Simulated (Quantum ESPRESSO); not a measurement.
## Relaxation of cell and atoms of EuCd$_{2}$As$_{2}$ (part 1 of 2)

The run: relaxation of cell and atoms of EuCd$_{2}$As$_{2}$ (5 atoms in the cell). Method and program: Kohn-Sham DFT of a periodic cell, LDA, SSSP 1.3 efficiency PBE (Quantum ESPRESSO 7.5).

The structure derives from a Materials Project entry. The run did not end well.

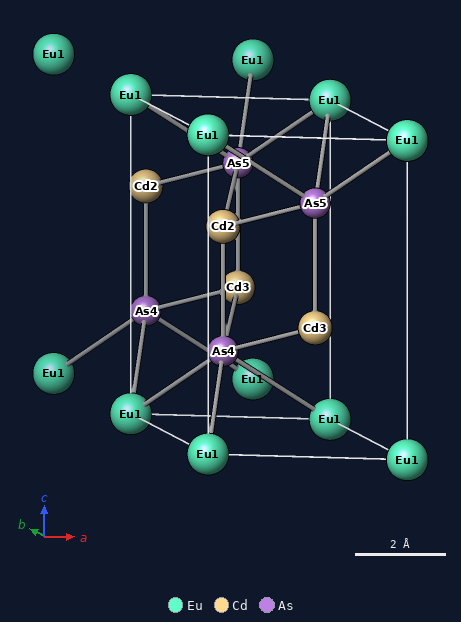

*The structure (ball-and-stick view of the cell of the calculation, repeated 1 × 2 × 1, seen slightly off an axis; atoms are numbered from 1 in the order of the input).*

### The input
```
&CONTROL
  calculation = 'vc-relax'
  prefix = 'pwscf'
  outdir = './tmp'
  pseudo_dir = './pseudo'
  tprnfor = .true.
  tstress = .true.
  disk_io = 'low'
  nstep = 40
  forc_conv_thr = 0.0004
  etot_conv_thr = 1d-05
/
&SYSTEM
  ibrav = 0
  nat = 5
  ntyp = 3
  ecutwfc = 60
  ecutrho = 480
  nbnd = 38
  input_dft = 'pz'
  occupations = 'smearing'
  smearing = 'fd'
  degauss = 0.00367493
  nspin = 2
  starting_magnetization(1) = 0.4118
  starting_magnetization(2) = 0
  starting_magnetization(3) = 0
/
&ELECTRONS
  conv_thr = 1d-09
  electron_maxstep = 120
  mixing_beta = 0.3
/
&IONS
  ion_dynamics = 'bfgs'
/
&CELL
  cell_dynamics = 'bfgs'
  press = 0
  press_conv_thr = 0.3
/
ATOMIC_SPECIES
Eu   151.9640 Eu.paw.z_17.atompaw.wentzcovitch.v1.2.upf
Cd   112.4140 Cd.pbe-dn-rrkjus_psl.0.3.1.UPF
As    74.9216 As.pbe-n-rrkjus_psl.0.2.UPF
CELL_PARAMETERS angstrom
   4.4703698436    0.0000000000    0.0000000000
  -2.2351849218    3.8714538489    0.0000000000
   0.0000000000    0.0000000000    7.2775669900
ATOMIC_POSITIONS crystal
Eu     0.0000000000    0.0000000000    0.0000000000
Cd     0.3333333333    0.6666666667    0.6347575000
Cd     0.6666666667    0.3333333333    0.3652425000
As     0.3333333333    0.6666666667    0.2442620500
As     0.6666666667    0.3333333333    0.7557379500
K_POINTS automatic
6 6 3 0 0 0
```

Run on 2 threads of Arm Neoverse V1, 24 GiB of memory available, shared host.

Run as:
```bash
OMP_NUM_THREADS=1 mpirun -n 2 pw.x -nk 2 -in pw.in > pw.out
```

### Output
```
This program is part of the open-source Quantum ESPRESSO suite
     for quantum simulation of materials; please cite
         "P. Giannozzi et al., J. Phys.:Condens. Matter 21 395502 (2009);
         "P. Giannozzi et al., J. Phys.:Condens. Matter 29 465901 (2017);
         "P. Giannozzi et al., J. Chem. Phys. 152 154105 (2020);
          URL
     in publications or presentations arising from this work. More details at

     file Eu.paw.z_17.atompaw.wentzcovitch.v1.2.upf: wavefunction(s)  6S 0P 5D 0D 4F 0F renormalized
     file Cd.pbe-dn-rrkjus_psl.0.3.1.UPF: wavefunction(s)  4D renormalized

     IMPORTANT: XC functional enforced from input :
     Exchange-correlation= PZ
                           (   1   1   0   0   0   0   0)
     Any further DFT definition will be discarded
     Please, verify this is what you really want

     Message from routine setup:
     using ibrav=0 with symmetry is DISCOURAGED, use correct ibrav instead

     K-points division:     npool     =       2
     Subspace diagonalization in iterative solution of the eigenvalue problem:
     a serial algorithm will be used

     G-vector sticks info
     --------------------
     sticks:   dense  smooth     PW     G-vecs:    dense   smooth      PW
     Sum        2347    1177    337               150821    53383    8089

     Using Slab Decomposition

     bravais-lattice index     =            0
     lattice parameter (alat)  =       8.4478  a.u.
     unit-cell volume          =     849.9637 (a.u.)^3
     number of atoms/cell      =            5
     number of atomic types    =            3
     number of electrons       =        51.00
     number of Kohn-Sham states=           38
     kinetic-energy cutoff     =      60.0000  Ry
     charge density cutoff     =     480.0000  Ry
     scf convergence threshold =      1.0E-09
     mixing beta               =       0.3000
     number of iterations used =            8  plain     mixing
     energy convergence thresh.=      1.0E-05
     force convergence thresh. =      4.0E-04
     press convergence thresh. =      3.0E-01
     Exchange-correlation= PZ
                           (   1   1   0   0   0   0   0)
     nstep                     =           40

     celldm(1)=   8.447775  celldm(2)=   0.000000  celldm(3)=   0.000000
     celldm(4)=   0.000000  celldm(5)=   0.000000  celldm(6)=   0.000000

     crystal axes: (cart. coord. in units of alat)
               a(1) = (   1.000000   0.000000   0.000000 )
               a(2) = (  -0.500000   0.866025   0.000000 )
               a(3) = (   0.000000   0.000000   1.627956 )

     reciprocal axes: (cart. coord. in units 2 pi/alat)
               b(1) = (  1.000000  0.577350 -0.000000 )
               b(2) = (  0.000000  1.154701  0.000000 )
               b(3) = (  0.000000 -0.000000  0.614267 )

     PseudoPot. # 1 for Eu read from file:
     Eu.paw.z_17.atompaw.wentzcovitch.v1.2.upf
     Pseudo is Projector augmented-wave + core cor, Zval = 17.0
     Generated using ATOMPAW code
     Shape of augmentation charge: BESSEL
     Using radial grid of 1109 points,  8 beta functions with:
                l(1) =   0
                l(2) =   0
                l(3) =   1
                l(4) =   1
                l(5) =   2
                l(6) =   2
                l(7) =   3
                l(8) =   3
     Q(r) pseudized with 0 coefficients

     PseudoPot. # 2 for Cd read from file:
     Cd.pbe-dn-rrkjus_psl.0.3.1.UPF
     Pseudo is Ultrasoft + core correction, Zval = 12.0
     Generated using "atomic" code by A. Dal Corso  v.5.0.99 svn rev. 10869
     Using radial grid of 1239 points,  6 beta functions with:
                l(1) =   0
                l(2) =   0
                l(3) =   1
                l(4) =   1
                l(5) =   2
                l(6) =   2
     Q(r) pseudized with 0 coefficients

     PseudoPot. # 3 for As read from file:
     As.pbe-n-rrkjus_psl.0.2.UPF
     Pseudo is Ultrasoft + core correction, Zval =  5.0
     Generated using "atomic" code by A. Dal Corso  v.5.0.99 svn rev. 10869
     Using radial grid of 1209 points,  4 beta functions with:
                l(1) =   0
                l(2) =   0
                l(3) =   1
                l(4) =   1
     Q(r) pseudized with 0 coefficients

     atomic species   valence    mass     pseudopotential
     Eu               17.00   151.96400     Eu( 1.00)
     Cd               12.00   112.41400     Cd( 1.00)
     As                5.00    74.92160     As( 1.00)

     Starting magnetic structure
     atomic species   magnetization
     Eu              0.412
     Cd              0.000
     As              0.000

     12 Sym. Ops., with inversion, found

   Cartesian axes

     site n.     atom                  positions (alat units)
         1        Eu     tau(   1) = (   0.0000000   0.0000000   0.0000000  )
         2        Cd     tau(   2) = (  -0.0000000   0.5773503   1.0333575  )
         3        Cd     tau(   3) = (   0.5000000   0.2886751   0.5945988  )
         4        As     tau(   4) = (  -0.0000000   0.5773503   0.3976480  )
         5        As     tau(   5) = (   0.5000000   0.2886751   1.2303084  )

     number of k points=    17  Fermi-Dirac smearing, width (Ry)=  0.0037
                       cart. coord. in units 2pi/alat
        k(    1) = (   0.0000000   0.0000000   0.0000000), wk =   0.0092593
        k(    2) = (   0.0000000   0.0000000   0.2047557), wk =   0.0185185
        k(    3) = (   0.0000000   0.1924501   0.0000000), wk =   0.0555556
        k(    4) = (   0.0000000   0.1924501   0.2047557), wk =   0.0555556
        k(    5) = (   0.0000000   0.3849002   0.0000000), wk =   0.0555556
        k(    6) = (   0.0000000   0.3849002   0.2047557), wk =   0.0555556
        k(    7) = (   0.0000000  -0.5773503   0.0000000), wk =   0.0277778
        k(    8) = (   0.0000000  -0.5773503   0.2047557), wk =   0.0555556
        k(    9) = (   0.1666667   0.2886751   0.0000000), wk =   0.0555556
        k(   10) = (   0.1666667   0.2886751   0.2047557), wk =   0.1111111
        k(   11) = (   0.1666667   0.4811252   0.0000000), wk =   0.1111111
        k(   12) = (   0.1666667   0.4811252   0.2047557), wk =   0.1111111
        k(   13) = (   0.3333333   0.5773503   0.0000000), wk =   0.0185185
        k(   14) = (   0.3333333   0.5773503   0.2047557), wk =   0.0370370
        k(   15) = (   0.0000000   0.1924501  -0.2047557), wk =   0.0555556
        k(   16) = (   0.0000000   0.3849002  -0.2047557), wk =   0.0555556
        k(   17) = (  -0.1666667   0.4811252  -0.2047557), wk =   0.1111111

     Dense  grid:   150821 G-vectors     FFT dimensions: (  60,  60,  96)

     Smooth grid:    53383 G-vectors     FFT dimensions: (  45,  45,  72)

     Generating pointlists ...
     new r_m :   0.2892 (alat units)  2.4429 (a.u.) for type    1
     new r_m :   0.2516 (alat units)  2.1257 (a.u.) for type    2
     new r_m :   0.2516 (alat units)  2.1257 (a.u.) for type    3

     Initial potential from superposition of free atoms

     starting charge      50.9850, renormalised to      51.0000
     Starting wfcs are   58 randomized atomic wfcs
     Checking if some PAW data can be deallocated...

     Self-consistent Calculation

     iteration #  1     ecut=    60.00 Ry     beta= 0.30
     Davidson diagonalization with overlap
     ethr =  1.00E-02,  avg # of iterations =  2.6

     total energy              =    -906.99550042 Ry
     estimated scf accuracy    <       1.52750137 Ry

     total magnetization       =     6.43 Bohr mag/cell
     absolute magnetization    =     6.56 Bohr mag/cell

     iteration #  2     ecut=    60.00 Ry     beta= 0.30
     Davidson diagonalization with overlap
     ethr =  3.00E-03,  avg # of iterations =  5.4

     total energy              =    -905.78717340 Ry
     estimated scf accuracy    <      31.89746687 Ry

     total magnetization       =     0.63 Bohr mag/cell
     absolute magnetization    =     0.69 Bohr mag/cell

     iteration #  3     ecut=    60.00 Ry     beta= 0.30
     Davidson diagonalization with overlap
     ethr =  3.00E-03,  avg # of iterations =  3.1

     total energy              =    -907.85877346 Ry
     estimated scf accuracy    <       0.29767387 Ry

     total magnetization       =     7.00 Bohr mag/cell
     absolute magnetization    =     7.25 Bohr mag/cell

     iteration #  4     ecut=    60.00 Ry     beta= 0.30
     Davidson diagonalization with overlap
     ethr =  5.84E-04,  avg # of iterations =  1.9

     total energy              =    -907.88667608 Ry
     estimated scf accuracy    <       0.27640627 Ry

     total magnetization       =     7.00 Bohr mag/cell
     absolute magnetization    =     7.26 Bohr mag/cell

     iteration #  5     ecut=    60.00 Ry     beta= 0.30
     Davidson diagonalization with overlap
     ethr =  5.42E-04,  avg # of iterations =  1.7

     total energy              =    -907.89337119 Ry
     estimated scf accuracy    <       0.06907664 Ry

     total magnetization       =     6.98 Bohr mag/cell
     absolute magnetization    =     7.17 Bohr mag/cell

     iteration #  6     ecut=    60.00 Ry     beta= 0.30
     Davidson diagonalization with overlap
     ethr =  1.35E-04,  avg # of iterations =  2.2

     total energy              =    -907.88855694 Ry
     estimated scf accuracy    <       0.03671837 Ry

     total magnetization       =     6.96 Bohr mag/cell
     absolute magnetization    =     7.13 Bohr mag/cell

     iteration #  7     ecut=    60.00 Ry     beta= 0.30
     Davidson diagonalization with overlap
     ethr =  7.20E-05,  avg # of iterations =  2.9

     total energy              =    -907.89160580 Ry
     estimated scf accuracy    <       0.00121279 Ry

     total magnetization       =     6.93 Bohr mag/cell
     absolute magnetization    =     7.04 Bohr mag/cell

     iteration #  8     ecut=    60.00 Ry     beta= 0.30
     Davidson diagonalization with overlap
     c_bands:  1 eigenvalues not converged
     c_bands:  1 eigenvalues not converged
     c_bands:  1 eigenvalues not converged
     c_bands:  1 eigenvalues not converged
     c_bands:  1 eigenvalues not converged
     ethr =  2.38E-06,  avg # of iterations = 12.9

     total energy              =    -907.89149461 Ry
     estimated scf accuracy    <       0.00168053 Ry

     total magnetization       =     6.94 Bohr mag/cell
     absolute magnetization    =     7.05 Bohr mag/cell

     iteration #  9     ecut=    60.00 Ry     beta= 0.30
     Davidson diagonalization with overlap
     c_bands:  1 eigenvalues not converged
     ethr =  2.38E-06,  avg # of iterations =  3.6

     total energy              =    -907.89168064 Ry
     estimated scf accuracy    <       0.00001207 Ry

     total magnetization       =     6.93 Bohr mag/cell
     absolute magnetization    =     7.03 Bohr mag/cell

     iteration # 10     ecut=    60.00 Ry     beta= 0.30
     Davidson diagonalization with overlap
     ethr =  2.37E-08,  avg # of iterations =  5.6

     total energy              =    -907.89168996 Ry
     estimated scf accuracy    <       0.00001872 Ry

     total magnetization       =     6.93 Bohr mag/cell
     absolute magnetization    =     7.03 Bohr mag/cell

[... 178 further cycles ...]
     iteration #  9     ecut=    60.00 Ry     beta= 0.30
     Davidson diagonalization with overlap
     ethr =  3.29E-12,  avg # of iterations =  3.2

     total energy              =    -907.90245847 Ry
     estimated scf accuracy    <          4.0E-10 Ry

     total magnetization       =     6.94 Bohr mag/cell
     absolute magnetization    =     7.03 Bohr mag/cell

     iteration # 10     ecut=    60.00 Ry     beta= 0.30
     Davidson diagonalization with overlap
     ethr =  7.75E-13,  avg # of iterations =  3.0

     total energy              =    -907.90245847 Ry
     estimated scf accuracy    <          5.7E-10 Ry

     total magnetization       =     6.94 Bohr mag/cell
     absolute magnetization    =     7.03 Bohr mag/cell

     iteration # 11     ecut=    60.00 Ry     beta= 0.30
     Davidson diagonalization with overlap
     ethr =  7.75E-13,  avg # of iterations =  1.7

     total energy              =    -907.90245847 Ry
     estimated scf accuracy    <          2.4E-11 Ry

     total magnetization       =     6.94 Bohr mag/cell
     absolute magnetization    =     7.03 Bohr mag/cell

     iteration # 12     ecut=    60.00 Ry     beta= 0.30
     Davidson diagonalization with overlap
     ethr =  1.00E-13,  avg # of iterations =  2.3

     total energy              =    -907.90245847 Ry
     estimated scf accuracy    <          1.4E-11 Ry

     total magnetization       =     6.94 Bohr mag/cell
     absolute magnetization    =     7.03 Bohr mag/cell

     iteration # 13     ecut=    60.00 Ry     beta= 0.30
     Davidson diagonalization with overlap
     ethr =  1.00E-13,  avg # of iterations =  2.0

     Magnetic moment per site  (integrated on atomic sphere of radius R)
     atom   1 (R=0.281)  charge= 14.7930  magn=  6.6938
     atom   2 (R=0.248)  charge= 10.0152  magn=  0.0061
     atom   3 (R=0.248)  charge= 10.0152  magn=  0.0061
     atom   4 (R=0.248)  charge=  3.2835  magn= -0.0138
     atom   5 (R=0.248)  charge=  3.2835  magn= -0.0138

     End of self-consistent calculation

 ------ SPIN UP ------------

          k = 0.0000 0.0000 0.0000 (  6693 PWs)   bands (ev):

   -31.1216 -10.0409  -9.8999  -9.8999  -2.0050  -1.1864   0.7820   0.7820
     0.7946   0.7946   1.1651   1.1651   1.3053   1.4602   1.4873   1.4873
     4.4442   7.9158   7.9158   8.9500   9.2857   9.2857  10.0305  10.0593
    10.1317  10.1317  10.1823  10.5788  10.7080  10.7080  10.7757  11.5797
    11.6765  11.6765  13.1903  13.1903  14.3845  14.3845

          k =-0.0000-0.0000 0.2141 (  6694 PWs)   bands (ev):

   -31.1216 -10.0422  -9.8999  -9.8999  -1.7980  -1.3575   0.7717   0.7717
     0.8039   0.8039   1.1056   1.1753   1.1753   1.3401   1.4762   1.4762
     5.2389   7.9189   8.1360   8.1360   8.9715   8.9715   9.8873  10.1304
    10.1325  10.1325  10.1823  10.3029  10.4926  10.4926  11.3890  11.7372
    11.7372  12.8072  13.7563  13.7563  14.5809  14.7572

          k = 0.0000 0.1961-0.0000 (  6668 PWs)   bands (ev):

   -31.1203 -10.0289  -9.9448  -9.9089  -1.8273  -1.1972   0.8038   0.8045
     0.8486   0.8566   1.1241   1.1613   1.3093   1.4008   1.4803   1.5996
     4.7713   6.7847   7.7514   7.8189   8.9144   9.0387  10.0485  10.1172
    10.1261  10.1776  10.1825  10.2714  10.3428  10.9657  11.2261  11.9867
    12.6327  12.8843  12.8894  13.2296  14.7538  15.6678

          k = 0.0000 0.1961 0.2141 (  6682 PWs)   bands (ev):

   -31.1203 -10.0299  -9.9447  -9.9089  -1.6644  -1.3187   0.8057   0.8121
     0.8475   0.8482   1.0864   1.1637   1.3141   1.3331   1.4473   1.4690
     5.2371   7.0342   7.4801   7.8423   8.6742   8.8957  10.0296  10.1202
    10.1261  10.1615  10.1745  10.2775  10.3692  11.1089  11.4976  12.0199
    12.5047  12.8313  12.8580  13.4260  14.6212  14.9152

          k = 0.0000 0.3921-0.0000 (  6688 PWs)   bands (ev):

   -31.1176 -10.0341 -10.0027  -9.9268  -1.4681  -1.2209   0.8663   0.8875
     0.9488   1.0301   1.1499   1.2013   1.2334   1.3111   1.4666   1.7952
     5.1993   5.4811   6.5638   7.5908   7.9961   8.2790  10.0570  10.0982
    10.1171  10.1438  10.1510  10.2004  10.2506  10.6524  11.8420  13.0816
    13.2063  13.6052  13.8945  14.1777  14.9439  16.1487

          k = 0.0000 0.3921 0.2141 (  6678 PWs)   bands (ev):

   -31.1176 -10.0337 -10.0032  -9.9268  -1.4537  -1.2010   0.8701   0.8765
     0.9510   1.0292   1.1473   1.1936   1.2173   1.3630   1.4653   1.6766
     5.0175   5.2132   7.2493   7.3416   8.6342   8.7835  10.0319  10.0968
    10.1199  10.1498  10.1539  10.3283  10.3430  10.7684  11.3528  11.8195
    12.3480  12.8039  13.7114  13.8815  16.0474  16.2542

          k =-0.0000-0.5882 0.0000 (  6640 PWs)   bands (ev):
```

The LDA cell relaxation behind this (5 atoms in its input) was stopped at its time limit after 40 min of wall time on 2 MPI ranks of Arm Neoverse V1. The machine was shared with other jobs, which can slow a run.
